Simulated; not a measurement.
# Calculations on ScCu

**1. Relaxation**

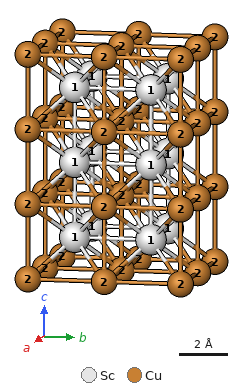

Crystalline ScCu (set up in P4/mmm), before the relaxation. The picture is a ball-and-stick view of the cell of the calculation, repeated 2 × 2 × 3 with one cell outlined, seen slightly off an axis.

Case: biaxial strain in the a-b plane of +2.0 %; c and atoms relaxed.

Level of theory: DFT PBEsol, scalar-relativistic, plane waves, PAW.

Input file:
```yaml
crystal:
  lattice:
    - [3.2735746323, 0.0, 0.0]
    - [0.0, 3.2735746323, 0.0]
    - [0.0, 0.0, 3.1708742517]
  atoms:
    - { symbol: Sc, position: [0.5, 0.5, 0.5] }
    - { symbol: Cu, position: [0.0, 0.0, 0.0] }
basis:
  ecutwfc: 420
kpoints:
  mp_grid: { grid: [16, 16, 16] }
hamiltonian:
  xc: pbesol
scf:
  occupations: { method: gaussian, width: 0.1 }
output:
  forces: true
  stress: true
  eigenvalues: true
relax:
  adjacent_minimum: "off"
  f_tol: 0.008
  max_steps: 40
  cell: { stress_tol: 0.015, fix: [a, b, gamma] }
```

Launched with:
```bash
dft run input.yaml --threads 1 --pin off --max-ram 2560MiB --backend cpu --events-out ev --progress --plain --runs-dir out
```

**Where does the relaxation end?**

After 2 accepted moves (3 points after the start) the energy has fallen by 0.6 meV per cell of the calculation. All forces vanish by symmetry, so only the cell relaxes. The pressure goes from −2.58 to −2.01 GPa. The SCF was repeated once at an unchanged geometry on a basis and grid sized afresh for the cell, which shifted the energy by less than 0.05 meV per cell of the calculation at most. No atom moves by more than 0.005 Å relative to the cell. The volume changes by −0.6 %, with a = b unchanged at 3.274 Å, c 3.171 → 3.151 Å (−0.6 %). Among the contacts that change: Sc1–Sc1 3.171 → 3.151 Å, Cu2–Cu2 3.171 → 3.151 Å, Sc1–Cu2 2.806 → 2.800 Å. The space group stays P4/mmm (No. 123).

**2. Relaxation**

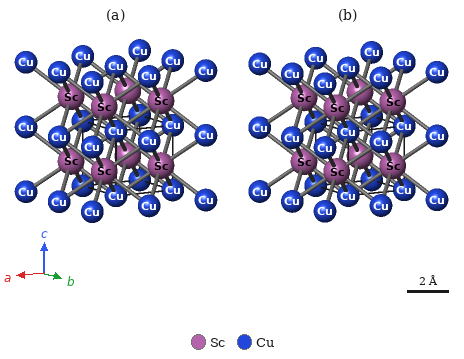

The structure of a crystal of ScCu (set up in Pm-3m) before (left) and after (right) a relaxation, at one scale.

A ball-and-stick model of the cell of the calculation, repeated 2 × 2 × 2 with one cell outlined, seen from a free direction.

Theory: DFT PBEsol, scalar-relativistic, plane waves, PAW. (plane-wave cutoff 420 eV; k-point mesh 14 × 14 × 14; occupations gaussian; smearing width 0.1 eV; no spin polarisation; cell and atoms relaxed; force threshold 0.005 eV/Å; at most 80 steps)

Describe what moved and what it gained.

No atom moves by more than 0.005 Å relative to the cell. The volume changes by −4.2 %, with a = b = c 3.256 → 3.209 Å (−1.4 %). Near-neighbour distances that change, for instance: Sc–Sc 3.256 → 3.209 Å, Cu–Sc 2.820 → 2.779 Å. After 3 accepted moves (4 points after the start) the energy has fallen by 9.2 meV per atom. All forces vanish by symmetry, so only the cell relaxes. The pressure goes from −3.90 to 0.00 GPa. The SCF was repeated once at an unchanged geometry on a basis and grid sized afresh for the cell, which shifted the energy by 0.2 meV per atom at most. The run took 8.3 s on 1 thread of AMD EPYC 9R45 96-Core Processor (Zen 5), on a shared host, peak memory 0.45 GiB.

**3. A change**

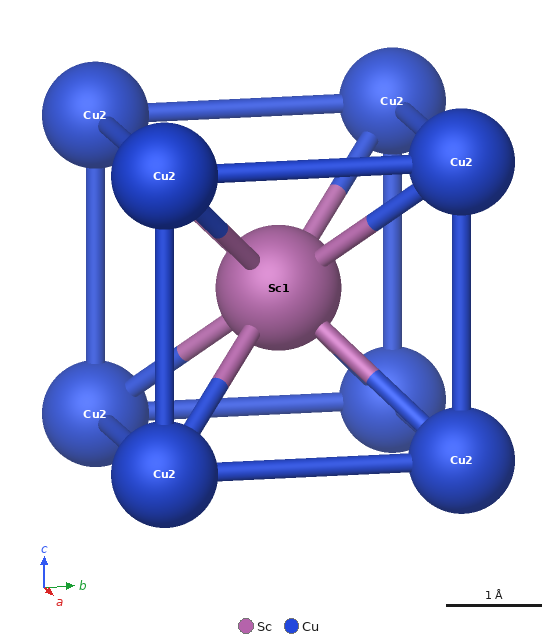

Reference structure: crystalline ScCu (set up in Pm-3m). The picture is a ball-and-stick view of the cell of the calculation, seen slightly off an axis.

The calculation used DFT PBEsol, scalar-relativistic, plane waves, PAW. (plane-wave cutoff 420 eV; k-point mesh 16 × 16 × 16; occupations gaussian; smearing width 0.1 eV; no spin polarisation)

The variant: Biaxial strain in the a–b plane, −2.0 %, is applied. The c axis and the atoms are relaxed.

> What is the effect?

It costs 6.8 meV per atom. Pressure: 0.0 GPa before, 2.0 GPa after. The principal stresses (compression positive) are 0.0 GPa along c and 3.0 GPa across it. The drawn cell changes as follows: a = b 3.209 → 3.145 Å (−2.0 %), c 3.209 → 3.278 Å (+2.1 %); the volume changes by −1.9 %. The atoms keep their places relative to the cell (all moves are under 0.005 Å). Near-neighbour distances before and after: Sc–Sc 3.209 → 3.145 to 3.278 Å, Cu–Cu 3.209 → 3.145 to 3.278 Å, Cu–Sc 2.779 → 2.763 Å. The space group (tolerance 0.01 Å) goes from Pm-3m (No. 221) to P4/mmm (No. 123).

The changed structure in the same view:

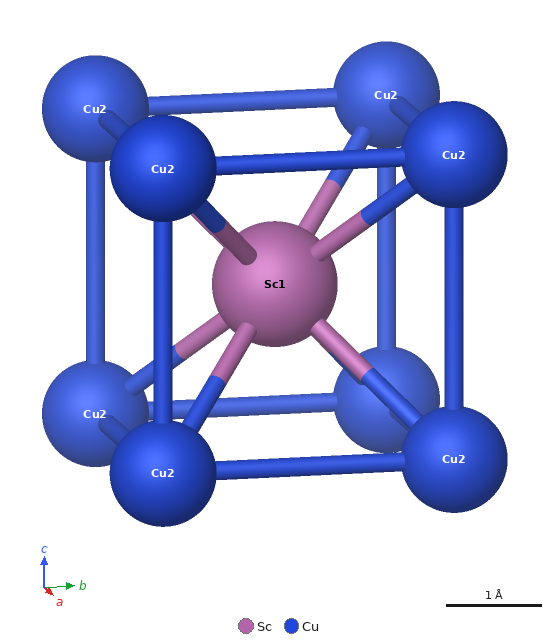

**4. Series**

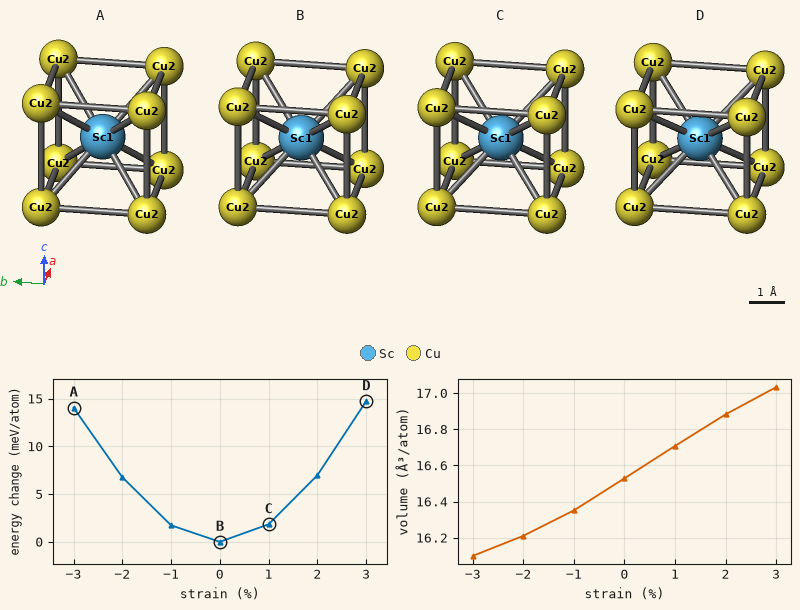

Members of a series of calculations on crystalline ScCu (set up in Pm-3m), marked on the first curve. The picture is a ball-and-stick view of the cell of the calculation, seen from a free direction.

These are results of DFT PBEsol, scalar-relativistic, plane waves, PAW, not measurements. (plane-wave cutoff 420 eV; k-point mesh 16 × 16 × 16; occupations gaussian; smearing width 0.1 eV; no spin polarisation)

Q: Which kind of strain is it, and how does the structure respond?

A: Biaxial strain in the a–b plane, c and atoms relaxed. A (strain −3.0 %): energy change 14.1 meV/atom, volume 16.10 Å³ per atom. B (strain 0.0 %): energy change 0.0 meV/atom, volume 16.53 Å³ per atom. C (strain 1.0 %): energy change 1.8 meV/atom, volume 16.71 Å³ per atom. D (strain 3.0 %): energy change 14.7 meV/atom, volume 17.03 Å³ per atom. The rest compares A with D. Cell: a = b 3.113 → 3.306 Å (+6.2 %), c 3.322 → 3.117 Å (−6.2 %). Volume +5.8 %. Among the bonded contacts that change: Sc–Sc 3.322 → 3.117 Å, Cu–Cu 3.322 → 3.117 Å, Sc–Sc 3.113 → 3.306 Å.
